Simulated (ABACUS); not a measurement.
# A series of single points on TlBr

System: TlBr (Fm-3m, 2 atoms in the cell).
Method: Kohn-Sham DFT of a periodic cell, PBE, PseudoDojo NC SR 0.4.1 PBE standard, no spin polarisation (ABACUS 3.10.1).

The 7 runs differ only in the geometry, by an even scaling of the cell at fixed fractional positions. The structure derives from a Materials Project entry.

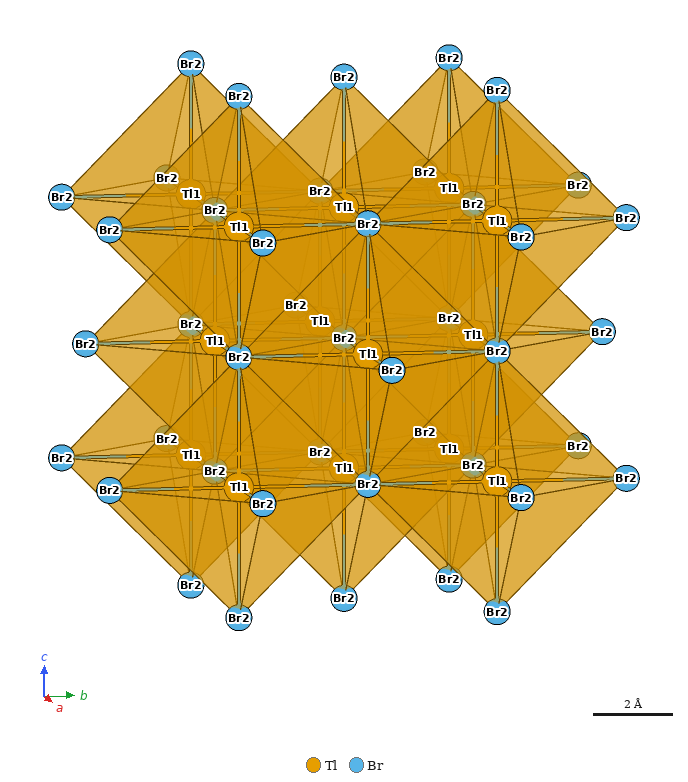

Figure 1. The structure of run 4 (polyhedral view of the cell 4 times as large as that of the calculation, set on its symmetry axes, seen slightly off an axis; polyhedra are completed across the faces of the cell; atoms are numbered from 1 in the order of the input).

**Input file of run 4**
```
INPUT_PARAMETERS
suffix              TlBr
calculation         scf
basis_type          lcao
pseudo_dir          ./
orbital_dir         ./
symmetry            1
dft_functional      pbe
ecutwfc             100
pseudo_rcut         10
nspin               1
nbands              14
ks_solver           genelpa
smearing_method     fd
smearing_sigma      0.00367493
scf_thr             1e-07
scf_nmax            100
mixing_type         broyden
mixing_beta         0.7
cal_force           1
cal_stress          1
out_mul             1
```

**File STRU of run 4**
```
ATOMIC_SPECIES
Tl 204.3800 Tl.upf
Br 79.9040 Br.upf

NUMERICAL_ORBITAL
Tl_confined-atom_8au_2s2p2d.orb
Br_confined-atom_7au_2s2p1d.orb

LATTICE_CONSTANT
1.8897261246

LATTICE_VECTORS
0.0000000000 3.3420417635 3.3420417635
3.3420417635 0.0000000000 3.3420417635
3.3420417635 3.3420417635 0.0000000000

ATOMIC_POSITIONS
Direct

Tl
0.0
1
0.0000000000 0.0000000000 0.0000000000 1 1 1

Br
0.0
1
0.5000000000 0.5000000000 0.5000000000 1 1 1
```

**File KPT of run 4**
```
K_POINTS
0
Gamma
7 7 7 0 0 0
```

Command:
```bash
OMP_NUM_THREADS=1 mpirun -np 4 abacus > log
```

Run 3 differs from it as follows:
```diff
-0.0000000000 3.3420417635 3.3420417635
-3.3420417635 0.0000000000 3.3420417635
-3.3420417635 3.3420417635 0.0000000000
+0.0000000000 3.3196112772 3.3196112772
+3.3196112772 0.0000000000 3.3196112772
+3.3196112772 3.3196112772 0.0000000000
```

**Results, with one run withheld**

```csv
run,volume per atom (Å³),"free energy per atom, from the lowest run given (meV)",pressure (GPa),gap on the mesh (eV)
1,35.088,30.06,2.55,2.36
2,35.835,19.57,1.97,2.41
3,36.582,?,?,?
4,37.328,5.85,1.00,2.52
5,38.075,2.16,0.59,2.56
6,38.821,0.30,0.23,2.61
7,39.568,0.00,−0.10,2.65
```

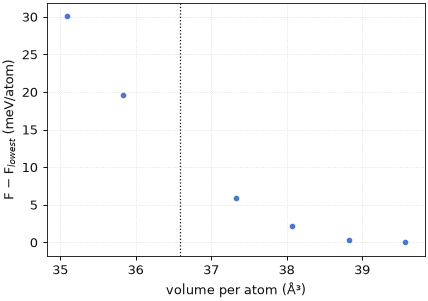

Figure 2. Free energy per atom of the runs given; the dotted line marks run 3.

Fit the runs given and predict run 3.

A cubic polynomial in V^(−2/3) (the Birch–Murnaghan form), fitted to the 6 runs given, misses them by at most 0.02 meV per atom. With x = V^(−2/3) − 0.08942 Å⁻², it reads F = 5.4355 + 3766 x + 6.5254e+05 x² + 2.9163e+06 x³ (meV per atom). At run 3 it gives 11.58 meV per atom, and the run itself gives 11.59. The slope of the fit gives a pressure −dF/dV of 1.46 GPa there, and the run prints 1.46 GPa. The fit has its minimum at 39.324 Å³ per atom, where V d²F/dV² gives 17 GPa: the bulk modulus at this level, since symmetry fixes the shape and the positions. The gap on the mesh goes, without turning, from 2.36 eV in run 1 to 2.65 eV in run 7; run 3 has 2.47 eV. These are gaps of this functional on this mesh, which can miss the band edges; they aren't the measured gap.

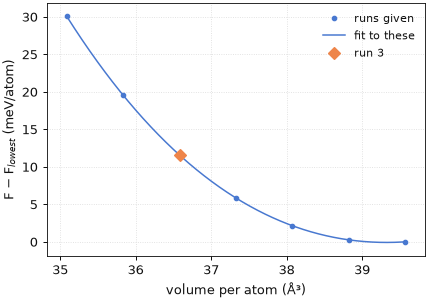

Figure 3. The fit and the withheld run.

**Some lines of the output (run 3)**
```
[...]
 E_Fermi        0.3641751705         4.9548573896
 E_Fermi        0.3773204866         5.1337085897
 E_Fermi        0.3723362727         5.0658948807
 E_Fermi        0.3745421060         5.0959067822
 E_Fermi        0.3745555622         5.0960898637
 E_Fermi        0.3747592668         5.0988614071
 E_Fermi        0.3747356009         5.0985394155
 E_Fermi        0.3747317830         5.0984874705
 E_KS(sigma->0) -153.2038183575      -2084.4448850191
 E_Fermi        0.3747316861         5.0984861528
 final etot is -2084.444885 eV
 EFERMI = 5.0984861528 eV
 TOTAL-PRESSURE: 14.611850 KBAR
 !FINAL_ETOT_IS -2084.4448850191279234 eV
```

Notes: Points of doubt noted for this run: home made orbitals. Spin–orbit coupling is left out, which matters for Tl.

Wall-clock times with 2 atoms in the input: PBE single point, 3.5 s; PBE equation of state (6 runs), 3.4 to 4 s each. They ran on 4 MPI ranks of Intel Xeon at 2.6 GHz (Ice Lake). Each time covers all that its run computed. The hosts were shared with other jobs, which can slow a run.
